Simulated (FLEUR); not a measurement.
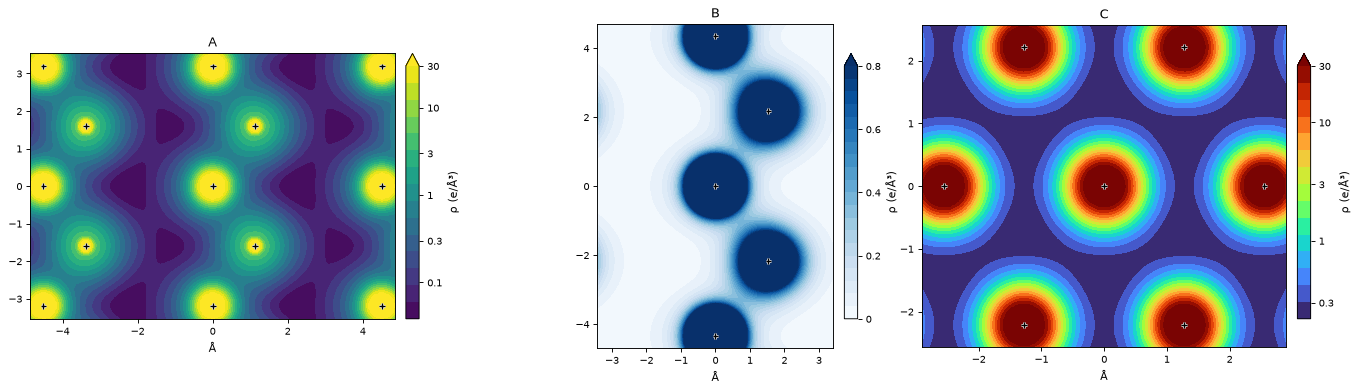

The electron density of 3 systems, each on a plane through atoms (crosses mark nuclei in the plane).

These are results of FLEUR, Kohn-Sham DFT of a periodic cell, PBEsol, all-electron, not measurements.

System 1: CdSe, the (110) plane of the conventional cell. Space group F-43m; a cell that goes back to a database of computed crystals (as listed there, or changed since), not necessarily the ambient phase.

System 2: Cu, the (111) plane of the conventional cell. Space group Fm-3m.

```
Cu
1.0
     3.61500    0.00000    0.00000
     0.00000    3.61500    0.00000
     0.00000    0.00000    3.61500
Cu
4
Direct
  0.00000 0.00000 0.00000
  0.50000 0.50000 0.00000
  0.50000 0.00000 0.50000
  0.00000 0.50000 0.50000
```

System 3: GaN, the (011) plane of the conventional cell. Space group F-43m; a cell that goes back to a database of computed crystals (as listed there, or changed since), not necessarily the ambient phase.

```xyz
8
Lattice="4.5070 0.0000 0.0000 0.0000 0.0000 -4.5070 0.0000 4.5070 0.0000" Properties=species:S:1:pos:R:3 pbc="T T T"
Ga    2.2535    0.0000   -2.2535
Ga    0.0000    2.2535   -2.2535
Ga    0.0000    0.0000    0.0000
Ga    2.2535    2.2535    0.0000
N     1.1268    1.1268   -3.3803
N     3.3803    3.3803   -3.3803
N     3.3803    1.1268   -1.1268
N     1.1268    3.3803   -1.1268
```

Q: Match each panel to its system.

A: Panel A is system 3, GaN: the plane holds Ga and N. Ga–N (1.95 Å): the density is about 0.74 e/Å³ at the midpoint. Panel B is system 1, CdSe: the plane holds Cd and Se. Cd–Se (2.66 Å): ρ is about 0.37 e/Å³ halfway. Panel C is system 2, Cu: the plane holds Cu. Cu–Cu (2.56 Å): ρ is about 0.27 e/Å³ halfway.

Time and hardware: 3 timed runs behind this (PBEsol single point) took 25 s to 4.2 min of wall time each, on one thread of various AMD EPYC, Arm Neoverse and Intel Xeon processors. Launch command: `inpgen -f crystal.txt -profile fastHighL; fleur_MPI`. The hosts were shared with other jobs.
